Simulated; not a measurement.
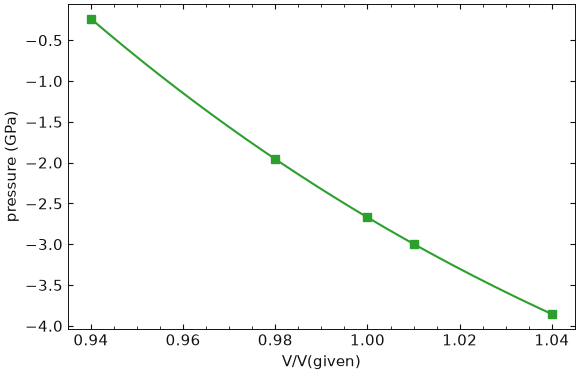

The figure shows the pressure against V/V(given).

Computed with an electronic-structure code: periodic Kohn-Sham DFT of a crystal at fixed atoms, scaled to the stated factor times the given cell; pressure positive in compression. Level: PBEsol.

**For which of these solids was it computed?**
A. CdTe, P3_121 (No. 152), 32.4 Å³/atom
B. NbC, Fm-3m (No. 225), 10.6 Å³/atom
C. RbCl, Fm-3m (No. 225), 35.1 Å³/atom
D. LiPt, P-6m2 (No. 187), 13.6 Å³/atom

A, CdTe: pressure from −3.856 GPa to −0.237 GPa. The others give: RbCl, pressure from −0.854 GPa to 0.704 GPa; LiPt, pressure from −6.2 GPa to 7.8 GPa; NbC, pressure from −7.4 GPa to 37.4 GPa.

For CdTe, limits of the calculation: field gradient without spin-orbit coupling on heavy atoms; no gap: field gradients move with the k mesh; no spin-orbit coupling on heavy atoms; small gap, it may come from the mesh; the volumes run don't bracket the minimum of the energy, so any equilibrium value is extrapolated; the atomic fractions, and in a volume scan the shape, are frozen while scaling, which makes layered, chain and framework solids too stiff.

For LiPt, limits of the calculation: PAW files made with PBE; field gradient without spin-orbit coupling on heavy atoms; no gap: field gradients move with the k mesh; no spin-orbit coupling on heavy atoms; the atomic fractions, and in a volume scan the shape, are frozen while scaling, which makes layered, chain and framework solids too stiff.

For NbC, limits of the calculation: PAW files made with PBE.

Timing: 23 timed runs behind this (inputs of 2 to 6 atoms) needed 1.7 to 39 s of wall time each (median 2.3 s), on 1 to 2 threads of various AMD EPYC and Intel Xeon processors. Launch command of the longest: `dft run input.yaml --threads 2 --pin off --max-ram 8192MiB --backend cpu --events-out ev --progress --plain --runs-dir out`. The hosts were shared with other jobs. The program was a development build.
